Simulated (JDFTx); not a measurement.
**Run report: WO$_{3}$, single-point calculation at one volume of an equation of state**

WO$_{3}$ (4 atoms in the cell), computed with Kohn-Sham DFT of a periodic cell, PBEsol, PseudoDojo-SR-PBEsol-0.4.1-standard, no spin polarisation (JDFTx 1.7.0 (patched build)).

The structure derives from a Materials Project entry. It belongs to a series of runs on one base structure; here: volume scaled by 0.96.

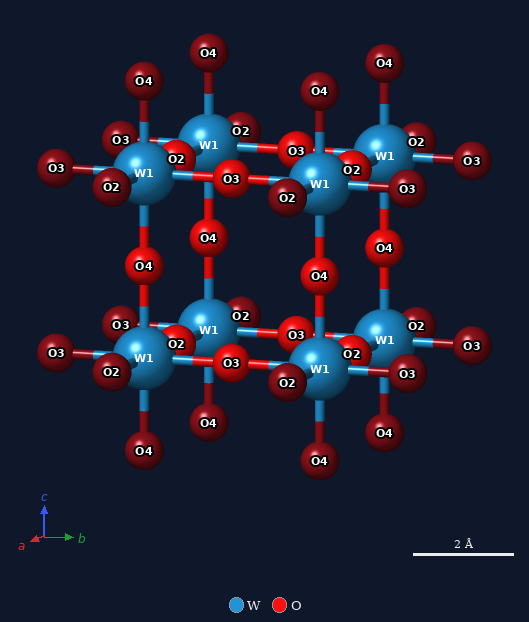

The structure as given in the input (ball-and-stick view of the cell of the calculation, seen slightly off an axis; neighbours outside the cell are drawn fainter; atoms are numbered from 1 in the order of the input). An atom can appear more than once, as a periodic image.

Results in brief:

```csv
quantity,value
outcome,converged
space group (tolerance 0.01 Å),Pm-3m (221)
electrons treated,32
free energy,−3186.9910 eV
gap on the k-point mesh,0.71 eV
pressure,8.49 GPa
largest force (length of the vector),under 0.001 eV/Å
hardware,"1 thread of AMD EPYC (Zen 3), 200 GiB of memory available, shared host"
wall time,2.6 min
peak memory,0.18 GiB
```

Notes:

Spin–orbit coupling is left out, which matters for W. The cell is under a pressure of 8.5 GPa at this level, so it is not at its volume of zero pressure.

The input:
```
lattice \
    7.0954741953     0.0000000000     0.0000000000 \
    0.0000000000     7.0954741953     0.0000000000 \
    0.0000000000     0.0000000000     7.0954741953
coords-type Lattice
ion W      0.0000000000     0.0000000000     0.0000000000 1
ion O      0.5000000000     0.0000000000     0.0000000000 1
ion O      0.0000000000     0.5000000000     0.0000000000 1
ion O      0.0000000000     0.0000000000     0.5000000000 1

ion-species pseudo/W.upf
ion-species pseudo/O.upf
elec-cutoff 42 336
elec-ex-corr gga-PBEsol
kpoint-folding 7 7 7
elec-smearing Fermi 0.0018374661
elec-n-bands 23
electronic-SCF nIterations 100 energyDiffThreshold 1e-09
electronic-minimize nIterations 30 energyDiffThreshold 1e-7
forces-output-coords Cartesian

dump-name run.$VAR
dump End Ecomponents EigStats BandEigs Kpoints Forces Stress
```

Launch command:
```bash
jdftx -c 1 -i WO3.in -o WO3.out
```

Log:
```
*************** JDFTx 1.7.0 (patched build) ***************

Input parsed successfully to the following command list (including defaults):
[... the input with its defaults ...]

---------- Setting up symmetries ----------

Found 48 point-group symmetries of the bravais lattice
Found 48 space-group symmetries with basis
Applied RMS atom displacement 0 bohrs to make symmetries exact.

---------- Initializing the Grid ----------
R =
[      7.09547            0            0  ]
[            0      7.09547            0  ]
[            0            0      7.09547  ]
unit cell volume = 357.227
G =
[    0.88552          0          0  ]
[          0    0.88552          0  ]
[          0          0    0.88552  ]
Minimum fftbox size, Smin = [  60  60  60  ]
Chosen fftbox size, S = [  60  60  60  ]

---------- Initializing tighter grid for wavefunction operations ----------
R =
[      7.09547            0            0  ]
[            0      7.09547            0  ]
[            0            0      7.09547  ]
unit cell volume = 357.227
G =
[    0.88552          0          0  ]
[          0    0.88552          0  ]
[          0          0    0.88552  ]
Minimum fftbox size, Smin = [  44  44  44  ]
Chosen fftbox size, S = [  48  48  48  ]

---------- Exchange Correlation functional ----------
Initalized PBEsol GGA exchange.
Initalized PBEsol GGA correlation.

---------- Setting up pseudopotentials ----------
Width of ionic core gaussian charges (only for fluid interactions / plotting) set to 0

Reading pseudopotential file 'pseudo/W.upf':
  'W' pseudopotential, 'PBESOL' functional
  Generated using ONCVPSP code by D. R. Hamann
  14 valence electrons, 4 orbitals, 8 projectors, 1001 radial grid points, with lMax = 3
    5S    l: 0   occupation:  2.0   eigenvalue: -2.907164
    5P    l: 1   occupation:  6.0   eigenvalue: -1.588366
    5D    l: 2   occupation:  4.0   eigenvalue: -0.165815
    6S    l: 0   occupation:  2.0   eigenvalue: -0.211168
  Core radius for overlap checks: 2.00 bohrs.

Reading pseudopotential file 'pseudo/O.upf':
  'O' pseudopotential, 'PBESOL' functional
  Generated using ONCVPSP code by D. R. Hamann
  6 valence electrons, 2 orbitals, 5 projectors, 936 radial grid points, with lMax = 2
    2S    l: 0   occupation:  2.0   eigenvalue: -0.874950
    2P    l: 1   occupation:  4.0   eigenvalue: -0.329796
  Core radius for overlap checks: 1.39 bohrs.

Initialized 2 species with 4 total atoms.

Folded 1 k-points by 7x7x7 to 343 k-points.

---------- Setting up k-points, bands, fillings ----------
Reduced to 20 k-points under symmetry.
Computing the number of bands and number of electrons
Calculating initial fillings.
nElectrons:  32.000000   nBands: 23   nStates: 20

----- Setting up reduced wavefunction bases (one per k-point) -----
average nbasis = 4646.289 , ideal nbasis = 4644.214

---------- Setting up ewald sum ----------
Optimum gaussian width for ewald sums = 2.246716 bohr.
Real space sum over 1331 unit cells with max indices [  5  5  5  ]
Reciprocal space sum over 2197 terms with max indices [  6  6  6  ]

---------- Allocating electronic variables ----------
Initializing wave functions:  linear combination of atomic orbitals
Note: number of bands (23) exceeds available atomic orbitals (22)
W pseudo-atom occupations:   s ( 2 2 )  p ( 6 )  d ( 4 )
O pseudo-atom occupations:   s ( 2 )  p ( 4 )
	FillingsUpdate:  mu: +0.429064170  nElectrons: 32.000000
LCAOMinimize: Iter:   0  F: -116.3739267074098791  |grad|_K:  1.456e-02  alpha:  1.000e+00
	FillingsUpdate:  mu: +0.314067327  nElectrons: 32.000000
LCAOMinimize: Iter:   1  F: -116.8518638762741233  |grad|_K:  6.112e-03  alpha:  2.447e-01  linmin: -3.111e-01  cgtest:  7.567e-01
LCAOMinimize: Encountered beta<0, resetting CG.
[... 18 lines of inner loops ...]
LCAOMinimize: Iter:   7  F: -116.9133602208191860  |grad|_K:  2.358e-07  alpha:  9.271e-01  linmin:  6.321e-05  cgtest: -3.901e-04
	FillingsUpdate:  mu: +0.256424068  nElectrons: 32.000000
LCAOMinimize: Iter:   8  F: -116.9133602209013247  |grad|_K:  1.975e-08  alpha:  2.811e-01  linmin: -1.694e-03  cgtest:  9.380e-03
LCAOMinimize: Converged (|Delta F|<1.000000e-06 for 2 iters).

-------- Electronic minimization -----------
Will mix electronic density at each iteration.
	FillingsUpdate:  mu: +0.256424068  nElectrons: 32.000000
	FillingsUpdate:  mu: +0.250828440  nElectrons: 32.000000
SCF: Cycle:  0   F: -117.069989950141945   dF: -1.566e-01   |Residual|: 1.923e-01   |deigs|: 5.167e-02
	FillingsUpdate:  mu: +0.246147281  nElectrons: 32.000000
SCF: Cycle:  1   F: -117.106274607016687   dF: -3.628e-02   |Residual|: 9.995e-02   |deigs|: 2.518e-02
	FillingsUpdate:  mu: +0.247427146  nElectrons: 32.000000
SCF: Cycle:  2   F: -117.119651947955717   dF: -1.338e-02   |Residual|: 4.065e-02   |deigs|: 9.703e-03
	FillingsUpdate:  mu: +0.248549709  nElectrons: 32.000000
SCF: Cycle:  3   F: -117.119547047710753   dF: +1.049e-04   |Residual|: 1.111e-02   |deigs|: 2.251e-03
	FillingsUpdate:  mu: +0.248940275  nElectrons: 32.000000
SCF: Cycle:  4   F: -117.119752214026050   dF: -2.052e-04   |Residual|: 2.549e-03   |deigs|: 1.482e-03
	FillingsUpdate:  mu: +0.249609581  nElectrons: 32.000000
SCF: Cycle:  5   F: -117.119753533542649   dF: -1.320e-06   |Residual|: 1.491e-03   |deigs|: 8.522e-04
	FillingsUpdate:  mu: +0.249691515  nElectrons: 32.000000
SCF: Cycle:  6   F: -117.119756526732260   dF: -2.993e-06   |Residual|: 8.910e-04   |deigs|: 3.004e-04
	FillingsUpdate:  mu: +0.249787804  nElectrons: 32.000000
SCF: Cycle:  7   F: -117.119757964593973   dF: -1.438e-06   |Residual|: 1.260e-04   |deigs|: 1.927e-04
	FillingsUpdate:  mu: +0.249789956  nElectrons: 32.000000
SCF: Cycle:  8   F: -117.119758024567062   dF: -5.997e-08   |Residual|: 7.231e-05   |deigs|: 1.410e-05
	FillingsUpdate:  mu: +0.249783774  nElectrons: 32.000000
SCF: Cycle:  9   F: -117.119758047063954   dF: -2.250e-08   |Residual|: 2.146e-05   |deigs|: 1.492e-05
	FillingsUpdate:  mu: +0.249785044  nElectrons: 32.000000
SCF: Cycle: 10   F: -117.119758053311827   dF: -6.248e-09   |Residual|: 1.403e-05   |deigs|: 9.194e-06
	FillingsUpdate:  mu: +0.249785278  nElectrons: 32.000000
SCF: Cycle: 11   F: -117.119758055699592   dF: -2.388e-09   |Residual|: 9.144e-06   |deigs|: 9.418e-06
	FillingsUpdate:  mu: +0.249784570  nElectrons: 32.000000
SCF: Cycle: 12   F: -117.119758056619204   dF: -9.196e-10   |Residual|: 5.224e-06   |deigs|: 1.085e-05
	FillingsUpdate:  mu: +0.249784600  nElectrons: 32.000000
SCF: Cycle: 13   F: -117.119758057110033   dF: -4.908e-10   |Residual|: 9.240e-06   |deigs|: 1.375e-05
SCF: Converged (|Delta E|<1.000000e-09 for 2 iters).

Setting wave functions to eigenvectors of Hamiltonian

# Stress tensor in Cartesian coordinates [Eh/a0^3]:
[ -0.000288428            0            0  ]
[            0 -0.000288428            0  ]
[            0            0 -0.000288428  ]

# Ionic positions in lattice coordinates:
ion W   0.000000000000000   0.000000000000000   0.000000000000000 1
ion O   0.500000000000000   0.000000000000000   0.000000000000000 1
ion O   0.000000000000000   0.500000000000000   0.000000000000000 1
ion O   0.000000000000000   0.000000000000000   0.500000000000000 1

# Forces in Cartesian coordinates:
force W  -0.000000000000000  -0.000000000000000   0.000000000000000 1
force O  -0.000000000000000  -0.000000000000000   0.000000000000000 1
force O   0.000000000000000  -0.000000000000000  -0.000000000000000 1
force O   0.000000000000000  -0.000000000000000  -0.000000000000000 1

# Energy components:
   Eewald =      -73.0545230473868514
       EH =       36.3456628887269488
     Eloc =     -118.1033828133854797
      Enl =        4.8871230750080610
      Exc =      -28.7742641725927761
 Exc_core =        8.2414407044154352
       KE =       53.3381889781540721
-------------------------------------
     Etot =     -117.1197543870606239
       TS =        0.0000036700494127
-------------------------------------
        F =     -117.1197580571100332

IonicMinimize: Iter:   0  F: -117.119758057110033  |grad|_K:       -nan
IonicMinimize: None of the convergence criteria satisfied after 0 iterations.

#--- Lowdin population analysis ---
# oxidation-state W +1.855
# oxidation-state O -0.567 -0.567 -0.567

Dumping 'run.eigStats' ...
	eMin: -2.503980 at state 0 ( [ +0.000000 +0.000000 +0.000000 ] spin 0 )
	HOMO: +0.235387 at state 19 ( [ +0.428571 +0.428571 +0.428571 ] spin 0 )
	mu  : +0.249785
	LUMO: +0.261612 at state 0 ( [ +0.000000 +0.000000 +0.000000 ] spin 0 )
	eMax: +0.766990 at state 0 ( [ +0.000000 +0.000000 +0.000000 ] spin 0 )
	HOMO-LUMO gap: +0.026225
	Optical gap  : +0.062746 at state 0 ( [ +0.000000 +0.000000 +0.000000 ] spin 0 )
Done!
```
